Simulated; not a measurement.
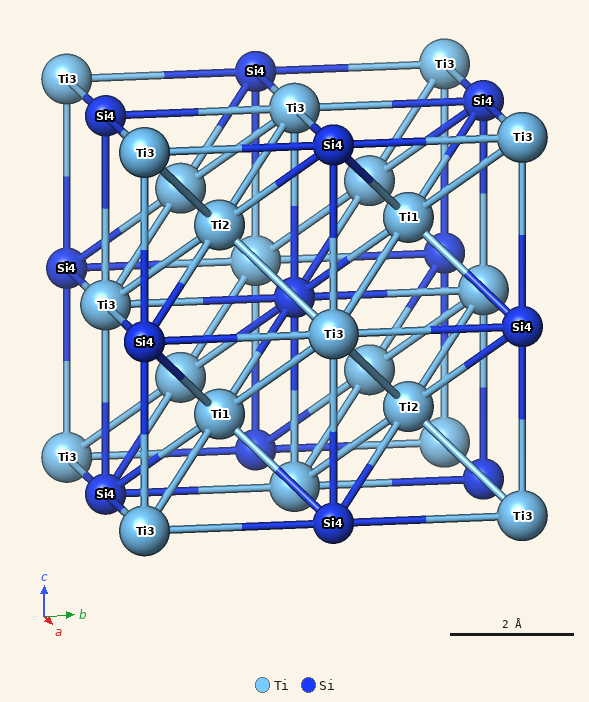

**Figure 1.** The input geometry of the first run (ball-and-stick view of the cell 4 times as large as that of the calculation, set on its symmetry axes, seen slightly off an axis; atoms are numbered from 1 in the order of the input). Near neighbours in the crystal (not all of them lie inside the picture): Ti has 4 Si at 2.72 Å and 4 Ti at 2.72 Å; Ti has 6 Si at 3.14 Å and 8 Ti at 2.72 Å; Si has 14 Ti at 2.72 to 3.14 Å.

## Ti3Si: a changed input and its effect

System: Ti3Si (Fm-3m, 4 atoms in the cell).
Method of the first run: DFT, PBE, plane waves, PAW, spin-polarised.

The structure comes from a database or a generator, so it may or may not be a known phase. Text and figures count atoms from 1; the logs count them from 0 in places.

**The input, the first run**
```yaml
crystal:
  lattice:
    - [0.0, 3.14435601, 3.14435601]
    - [3.14435601, 0.0, 3.14435601]
    - [3.14435601, 3.14435601, 0.0]
  atoms:
    - { symbol: Ti, position: [0.75, 0.75, 0.75], spin: 0.18 }
    - { symbol: Ti, position: [0.25, 0.25, 0.25], spin: 0.18 }
    - { symbol: Ti, position: [0.0, 0.0, 0.0], spin: 0.96 }
    - { symbol: Si, position: [0.5, 0.5, 0.5] }
basis:
  ecutwfc: 420
kpoints:
  mp_grid: { grid: [12, 12, 12] }
hamiltonian:
  xc: pbe
scf:
  occupations: { method: tetrahedron }
output:
  forces: true
  eigenvalues: true
  stress: true
magnetization:
  spin_polarized: true
relax:
  adjacent_minimum: "off"
  f_tol: 0.01
  max_steps: 80
  cell: { stress_tol: 0.05 }
```

Command:
```bash
dft run input.yaml --threads 1 --pin off --max-ram 2560MiB --backend cpu --events-out ev --progress --plain --runs-dir out
```

Hardware: 1 thread of Intel Xeon @ 2.70GHz, 189 GiB of memory available, shared host.

**Output, shortened to warnings, some set-up lines, iterations and results (the first run)**
```
Warning: relax: with tetrahedron occupations the Hellmann–Feynman forces and the energy need not agree along the walk (scf.occupations.method in the input reference, under Limitations); prefer a smearing scheme for the relaxation and re-run the relaxed geometry with tetrahedron occupations for the final energies/DOS
Warning: output.forces, output.stress, relax.cell or npt_langevin: where a Kohn–Sham band that disperses or a degenerate level is filled in part under the method tetrahedron, the forces or the stress that this run publishes need not agree with its energy (scf.occupations.method in the input reference, under Limitations); prefer a smearing scheme for the forces or the stress
Basis set: ecut = 420 eV, 1243 PW (Γ), exchange–correlation on 60×60×60 points (8 copies of the dense FFT grid, shifted against one another)
Symmetry: 48 space group operations
k-points: 72 of 1728
Initial density: superposition of atomic densities (chi_scale 0.1, normalization cell)
[...]
SCF iter   1: F=—  HF=-8136.374192 eV  |F-HF|=—  |Δ(HF+E_count)|=         —  Δρ=3.25e-2 (↑3.25e-2 ↓2.54e-2)  dr2=1.86e0  dr2_m=1.19e-1  M=1.192 μB ∫|m|=1.215 μB  β_m=0.30  …
SCF iter   2: F=—  HF=-8136.140979 eV  |F-HF|=—  |Δ(HF+E_count)|=   2.33e-1  Δρ=2.24e-2 (↑2.24e-2 ↓1.15e-2)  dr2=4.16e-1  dr2_m=7.03e-2  M=1.288 μB ∫|m|=1.309 μB  β_m=0.30  …
SCF iter   3: F=—  HF=-8136.092274 eV  |F-HF|=—  |Δ(HF+E_count)|=   4.87e-2  Δρ=1.38e-2 (↑1.38e-2 ↓9.10e-3)  dr2=1.80e-1  dr2_m=3.04e-2  M=1.327 μB ∫|m|=1.355 μB  β_m=0.30  …
SCF iter   4: F=—  HF=-8136.069566 eV  |F-HF|=—  |Δ(HF+E_count)|=   2.27e-2  Δρ=6.35e-3 (↑6.01e-3 ↓6.35e-3)  dr2=3.26e-2  dr2_m=1.35e-2  M=1.367 μB ∫|m|=1.399 μB  β_m=0.30  …
SCF iter   5: F=—  HF=-8136.072576 eV  |F-HF|=—  |Δ(HF+E_count)|=   3.01e-3  Δρ=3.65e-3 (↑3.65e-3 ↓3.61e-3)  dr2=6.89e-4  dr2_m=7.23e-3  M=1.402 μB ∫|m|=1.440 μB  β_m=1.00  …
[... 35 lines ...]
SCF iter   1: F=—  HF=-8136.092061 eV  |F-HF|=—  |Δ(HF+E_count)|=         —  Δρ=3.09e-7 (↑2.92e-7 ↓3.09e-7)  dr2=4.18e-11  dr2_m=3.55e-12  M=1.603 μB ∫|m|=1.695 μB  β_m=0.30  …
SCF iter   2: F=—  HF=-8136.092061 eV  |F-HF|=—  |Δ(HF+E_count)|=   2.97e-7  Δρ=2.14e-7 (↑2.08e-7 ↓2.14e-7)  dr2=2.17e-11  dr2_m=2.16e-12  M=1.603 μB ∫|m|=1.695 μB  β_m=0.52  …
SCF iter   3: F=-8136.092061 eV  HF=-8136.092061 eV  |F-HF|=2.00e-11  |Δ(HF+E_count)|=   1.82e-9  Δρ=1.27e-7 (↑1.15e-7 ↓1.27e-7)  dr2=3.26e-11  dr2_m=2.82e-13  M=1.603 μB …
SCF 4 converged in 3 iterations: F = -8136.092061 eV  dr2 = 3.26e-11
relax step   4: F+E_penalty+E_count = -8136.09206112 eV  Δ(F+E_penalty+E_count) = -4.764e-6 eV  max|allowed force component| = 1.156e-16 eV/Å  Δτ_max = 0.0000 Å  P = +0.024 …
basis re-selected at this cell: Δ(F+E_penalty+E_count) = -4.764e-6 eV, ΔP = -0.000 GPa vs the last step (what re-selecting the basis moved, of the pressure what is left beyond the Pulay correction that the steps carried, after the strain that the cell walked since its last selection, with what the …
SCF converged after 3 iterations
Stability not checked: this state was not tested for a lower state beside it, because cold or Methfessel-Paxton smearing, or corrected tetrahedra, fill the levels in a way that the test cannot read (fill_not_monotonic; see scf.lower_state_search)
Magnetization: 1.6031 μB (20.8015 up, 19.1985 down)
Absolute magnetization: 1.7059 μB (∫|ρ↑−ρ↓|, with the PAW one-centre terms)
Spin contamination: 0.0584 ħ² per cell (⟨S²⟩ above its minimum at these occupations)
Per-site moments (μB) at R_I (Å): [(0.19058750752196083, 1.1234956000240228), (0.19058750752196096, 1.1234956000240228), (0.8660278440818602, 1.1234956000240228), (-0.029535443034202087, 1.1234956000240228)]
Free energy (F): -8136.092061 eV
Harris-Foulkes:  -8136.092061 eV  (|F-HF|=2.00e-11)
Internal energy: -8136.092024 eV  (E = F + TS)
E sigma→0 (E₀):  -8136.092061 eV
Entropy (-TS):   -0.000037 eV (-0.009 meV/atom)
Fermi energy:    13.730609 eV
--- Per-component energies (eV) ---
  E_band       = -422.204665
  E_kinetic    = 864.976170
  E_local      = -2615.143494  (includes V_loc(G=0)·N_el)
  E_nonlocal   = 51.473062
  E_hartree    = 1105.629202
  E_xc         = -350.196179
  E_vxc        = -416.203458  (∫ρ·V_xc dr)
  E_paw        = -3657.718305  (= ΣΔE_a)
  E_vpaw       = -518.565602  (= ΣTr[D̂ρ^β])
  E_aug_tail   = 0.000372  (compensation charges beyond the density's cutoff)
  E_ewald      = -3535.112851
  E_smearing   = -0.000037  (= −TS)
  E_closure    = -0.000000  (closes the sum)
  Σ components = -8136.092061   (vs F -8136.092061, Δ=0.00e0)
--- Forces (eV/Å), atoms counted from 1 ---
  atom   1  Ti    -0.00000000     0.00000000     0.00000000
  atom   2  Ti     0.00000000    -0.00000000    -0.00000000
  atom   3  Ti     0.00000000    -0.00000000    -0.00000000
  atom   4  Si    -0.00000000     0.00000000    -0.00000000
  max |Σ_I F_I| component: 3.70e-17 eV/Å
--- Stress (GPa, compression-positive) ---
        0.024017      -0.000000      -0.000000
       -0.000000       0.024017       0.000000
[...]
```

The input of the second run differs as follows (lines with − go, lines with + come):
```diff
-  occupations: { method: tetrahedron }
+  occupations: { method: gaussian, width: 0.1 }
+  populations: true
```

Predict how the results change.

The total energy of the second run is 0.08 meV per atom higher, which measures the change of settings and not a stability. The net moment of the cell goes from 1.60 to 1.54 μB. The SCF takes 24 iterations over all geometry steps against 37.

**Output, shortened to warnings, some set-up lines, iterations and results (the second run)**
```
Basis set: ecut = 420 eV, 1243 PW (Γ), exchange–correlation on 60×60×60 points (8 copies of the dense FFT grid, shifted against one another)
Symmetry: 48 space group operations
k-points: 72 of 1728
Initial density: superposition of atomic densities (chi_scale 0.1, normalization cell)
[...]
SCF iter   1: F=—  HF=-8136.021127 eV  |F-HF|=—  |Δ(HF+E_count)|=         —  Δρ=2.85e-2 (↑2.85e-2 ↓2.09e-2)  dr2=1.33e0  dr2_m=4.16e-2  M=1.287 μB ∫|m|=1.318 μB  β_m=0.30  …
SCF iter   2: F=—  HF=-8135.727443 eV  |F-HF|=—  |Δ(HF+E_count)|=   2.94e-1  Δρ=1.80e-2 (↑1.80e-2 ↓1.29e-2)  dr2=4.77e-1  dr2_m=2.13e-2  M=1.321 μB ∫|m|=1.362 μB  β_m=0.50  …
SCF iter   3: F=—  HF=-8136.000266 eV  |F-HF|=—  |Δ(HF+E_count)|=   2.73e-1  Δρ=5.64e-3 (↑5.64e-3 ↓4.13e-3)  dr2=4.84e-2  dr2_m=2.34e-3  M=1.390 μB ∫|m|=1.449 μB  β_m=0.75  …
SCF iter   4: F=—  HF=-8136.097227 eV  |F-HF|=—  |Δ(HF+E_count)|=         —  Δρ=1.70e-3 (↑1.23e-3 ↓1.70e-3)  dr2=2.44e-3  dr2_m=7.83e-4  M=1.479 μB ∫|m|=1.550 μB  β_m=0.75  …
SCF iter   5: F=—  HF=-8136.099133 eV  |F-HF|=—  |Δ(HF+E_count)|=   1.91e-3  Δρ=1.61e-3 (↑1.61e-3 ↓1.01e-3)  dr2=8.84e-4  dr2_m=8.41e-4  M=1.513 μB ∫|m|=1.590 μB  β_m=0.84  …
[... 20 lines ...]
SCF iter   1: F=—  HF=-8136.099706 eV  |F-HF|=—  |Δ(HF+E_count)|=         —  Δρ=3.97e-7 (↑3.28e-7 ↓3.97e-7)  dr2=6.87e-11  dr2_m=2.14e-11  M=1.538 μB ∫|m|=1.628 μB  β_m=0.65  …
SCF iter   2: F=—  HF=-8136.099707 eV  |F-HF|=—  |Δ(HF+E_count)|=   7.13e-7  Δρ=2.66e-7 (↑2.66e-7 ↓2.05e-7)  dr2=3.41e-11  dr2_m=2.22e-11  M=1.538 μB ∫|m|=1.628 μB  β_m=0.50  …
SCF iter   3: F=-8136.099707 eV  HF=-8136.099707 eV  |F-HF|=2.46e-11  |Δ(HF+E_count)|=  1.82e-11  Δρ=1.84e-7 (↑8.99e-8 ↓1.84e-7)  dr2=3.63e-11  dr2_m=4.97e-12  M=1.538 μB …
SCF 3 converged in 3 iterations: F = -8136.099707 eV  dr2 = 3.63e-11
relax step   3: F+E_penalty+E_count = -8136.09970713 eV  Δ(F+E_penalty+E_count) = -4.746e-6 eV  max|allowed force component| = 1.920e-16 eV/Å  Δτ_max = 0.0000 Å  P = -0.030 …
basis re-selected at this cell: Δ(F+E_penalty+E_count) = -4.746e-6 eV, ΔP = -0.000 GPa vs the last step (what re-selecting the basis moved, of the pressure what is left beyond the Pulay correction that the steps carried, after the strain that the cell walked since its last selection, with what the …
SCF converged after 3 iterations
Magnetization: 1.5376 μB (20.7688 up, 19.2312 down)
Absolute magnetization: 1.6398 μB (∫|ρ↑−ρ↓|, with the PAW one-centre terms)
Spin contamination: 0.0568 ħ² per cell (⟨S²⟩ above its minimum at these occupations)
Per-site moments (μB) at R_I (Å): [(0.17975285201640645, 1.123510540822422), (0.17975285201640667, 1.1235105408224229), (0.8370827597864003, 1.123510540822422), (-0.02830849016435402, 1.1235105408224226)]
Free energy (F): -8136.099707 eV
Harris-Foulkes:  -8136.099707 eV  (|F-HF|=2.46e-11)
Internal energy: -8136.083799 eV  (E = F + TS)
E sigma→0 (E₀):  -8136.091753 eV
Entropy (-TS):   -0.015908 eV (-3.977 meV/atom)
Fermi energy:    13.721485 eV
--- Per-component energies (eV) ---
  E_band       = -422.153131
  E_kinetic    = 864.981949
  E_local      = -2615.304951  (includes V_loc(G=0)·N_el)
  E_nonlocal   = 51.483047
  E_hartree    = 1105.720099
  E_xc         = -350.179642
  E_vxc        = -416.182550  (∫ρ·V_xc dr)
  E_paw        = -3657.718833  (= ΣΔE_a)
  E_vpaw       = -518.571051  (= ΣTr[D̂ρ^β])
  E_aug_tail   = 0.000372  (compensation charges beyond the density's cutoff)
  E_ewald      = -3535.065840
  E_smearing   = -0.015908  (= −TS)
  E_closure    = 0.000000  (closes the sum)
  Σ components = -8136.099707   (vs F -8136.099707, Δ=0.00e0)
--- Forces (eV/Å), atoms counted from 1 ---
  atom   1  Ti     0.00000000     0.00000000     0.00000000
  atom   2  Ti    -0.00000000    -0.00000000    -0.00000000
  atom   3  Ti     0.00000000     0.00000000     0.00000000
  atom   4  Si     0.00000000     0.00000000     0.00000000
  max |Σ_I F_I| component: 2.78e-17 eV/Å
--- Stress (GPa, compression-positive) ---
       -0.029518      -0.000000      -0.000000
       -0.000000      -0.029518      -0.000000
       -0.000000      -0.000000      -0.029518
  P = ⅓ Tr σ = -0.0295 GPa (-0.295 kbar)
--- Relaxed structure (2 steps of the walk, 2 accepted, 1 SCFs on fresh bases) ---
[...]
```

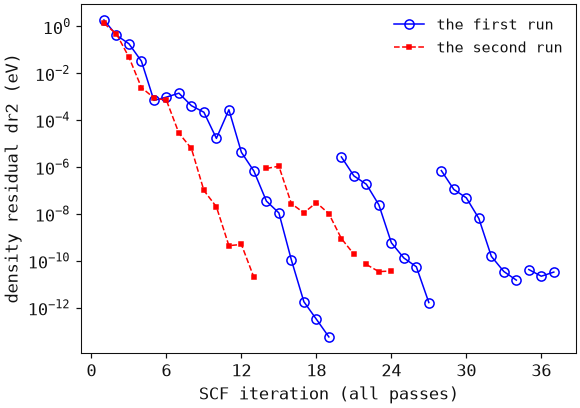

**Figure 2.** Convergence of the two runs: density residual dr2 against the SCF iteration. A break in a curve parts two SCF passes. The first run takes 37 iterations in all, and the second run takes 24.

**The two runs side by side**

| quantity | the first run | the second run |
| --- | --- | --- |
| outcome | converged | converged |
| free energy per atom (eV) | −2034.0230 | −2034.0249 |
| energy per atom, smearing taken to zero (eV) | −2034.0230 | −2034.0229 |
| gap on the mesh (eV) | 0.00 | 0.00 |
| net moment of the cell (μB) | 1.60 | 1.54 |
| absolute moment of the cell (μB) | 1.71 | 1.64 |
| pressure (GPa) | 0.02 | −0.03 |
| largest force (eV/Å) | 0.000 | 0.000 |
| SCF iterations | 37 | 24 |
| irreducible k-points | 72 | 72 |
| wall time (shared host) | 58 s | 51 s |

For the first run: Warnings: forces and stress from tetrahedron occupations may miss the slope of the energy.
